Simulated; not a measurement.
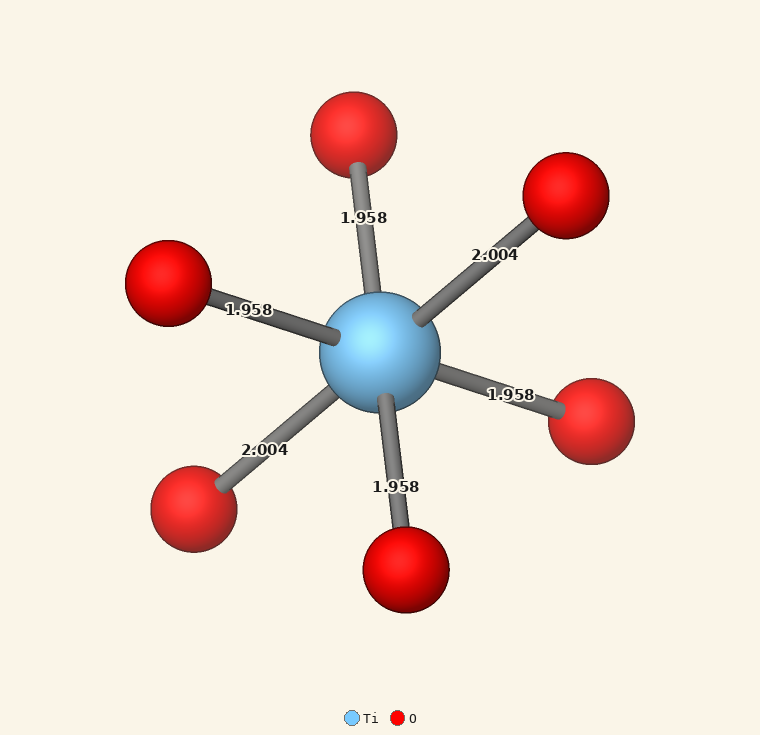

The surroundings of site Ti1 (at 0.000, 0.000, 0.000) in TiO$_{2}$ (P4_2/mnm, No. 136), with bond lengths in Å.

Origin of the cell: the end point of a relaxation with the program, DFT PBE, scalar-relativistic, plane waves, PAW.

```
Ti O
1.0
     4.64328    0.00000    0.00000
     0.00000    4.64328    0.00000
     0.00000    0.00000    2.96388
Ti O
2 4
Direct
  0.00000 0.00000 0.00000
  0.50000 0.50000 0.50000
  0.30513 0.30513 0.00000
  0.19487 0.80513 0.50000
  0.69487 0.69487 0.00000
  0.80513 0.19487 0.50000
```

Bond valence s = exp((R0 − d)/b), R0 fitted to published crystal structures with b = 0.37 Å, summed over all anions within 5 Å; R0 in Å: Ti3+–O 1.778; Ti4+–O 1.801.

Which oxidation state of Ti do these bonds support?

Answer. With the Ti3+ parameters the computed sum is 4 × 0.615 + 2 × 0.543 = 3.54. With the Ti4+ parameters the computed sum is 4 × 0.654 + 2 × 0.578 = 3.77. The sum matches its own assumption best for Ti4+, which also balances the formula's charge.

And over the whole structure?

Answer.
| site | x, y, z | formal valence | bond-valence sum | difference |
| --- | --- | --- | --- | --- |
| Ti1 | 0.000, 0.000, 0.000 | +4 | 3.87 | -0.13 |
| O1 | 0.305, 0.305, 0.000 | −2 | 1.93 | -0.07 |

These sums include all anions within 5 Å. The global instability index (root mean square of the differences over all atoms) is 0.09 v.u.: little strain. Cells relaxed with PBE tend to have slightly long bonds, which would lower such sums; a cell held at other lengths needn't follow.

Timing: a run of the PBE cell relaxation behind this (6 atoms in its input) took 44 s on one thread of Arm Neoverse V2. The command was `dft run input.yaml --threads 1 --pin off --max-ram 2560MiB --backend cpu --events-out ev --progress --plain --runs-dir out`. The host was shared, and the program was a development build.
